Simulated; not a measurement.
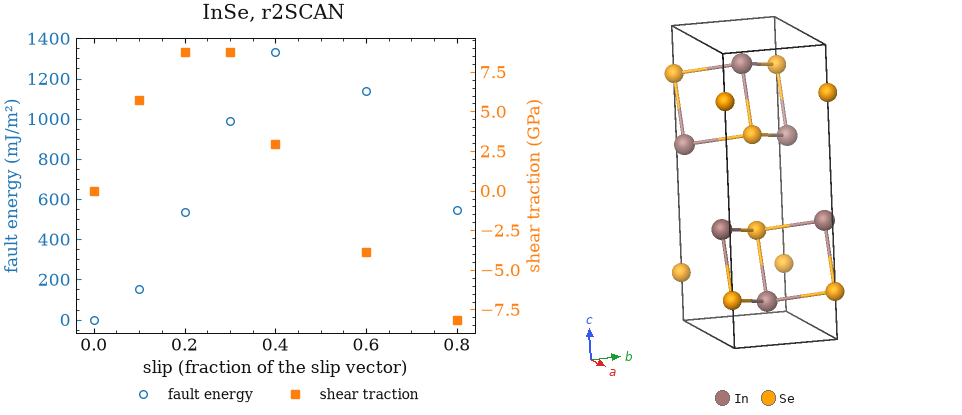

The figure shows the fault energy and shear traction against slip for InSe, space group C2/m (No. 12). The cell is drawn beside the plot.

Cell as given: a = 5.075 Å, b = 4.101 Å, c = 11.017 Å, α = 90.00°, β = 96.08°, γ = 90.00°; 8 atoms.

Computed with an electronic-structure code: rigid slide of a crystal across a plane by tilting cell vector c, one fault a cell, unrelaxed, by plane-wave density functional theory with PAW datasets, free energies less that of the undisturbed cell; scalar-relativistic. Level: r2SCAN, no spin polarisation.

- wave cutoff: 500 eV
- k mesh: 5×7×3
- occupations: Gaussian
- smearing width: 0.05 eV
- k shift: (0, 0, 0) (mesh steps)
- start: relaxed
- height of the cut: 0 (fraction of cell vector c)
- slip vector: (1, 0) (multiples of cell vectors a and b)

The numbers behind the figure:

```json
{"slip (fraction of the slip vector)": "0.0", "fault energy (mJ/m²)": "0.0", "shear traction (GPa)": "0.00"}
{"slip (fraction of the slip vector)": "0.1", "fault energy (mJ/m²)": "154.2", "shear traction (GPa)": "5.73"}
{"slip (fraction of the slip vector)": "0.2", "fault energy (mJ/m²)": "533.9", "shear traction (GPa)": "8.73"}
{"slip (fraction of the slip vector)": "0.3", "fault energy (mJ/m²)": "990.4", "shear traction (GPa)": "8.77"}
{"slip (fraction of the slip vector)": "0.4", "fault energy (mJ/m²)": "1333.6", "shear traction (GPa)": "2.92"}
{"slip (fraction of the slip vector)": "0.6", "fault energy (mJ/m²)": "1137.6", "shear traction (GPa)": "-3.87"}
{"slip (fraction of the slip vector)": "0.8", "fault energy (mJ/m²)": "545.0", "shear traction (GPa)": "-8.14"}
```

Note: gap closes along the scan on a mesh chosen for the insulator; odd k mesh can miss points on the zone edge.

Time and hardware: 7 of the runs behind this (r2SCAN single point; inputs of 8 atoms) took 37 to 45 s of wall time each (median 41 s), on 2 threads of Intel Xeon Platinum 8259CL (Skylake/Cascade Lake). Launch command: `dft run input.yaml --threads 2 --pin off --max-ram 5120MiB --backend cpu --events-out ev --progress --plain --runs-dir out`. The hosts were shared, so the times are rough. The program was a development build.
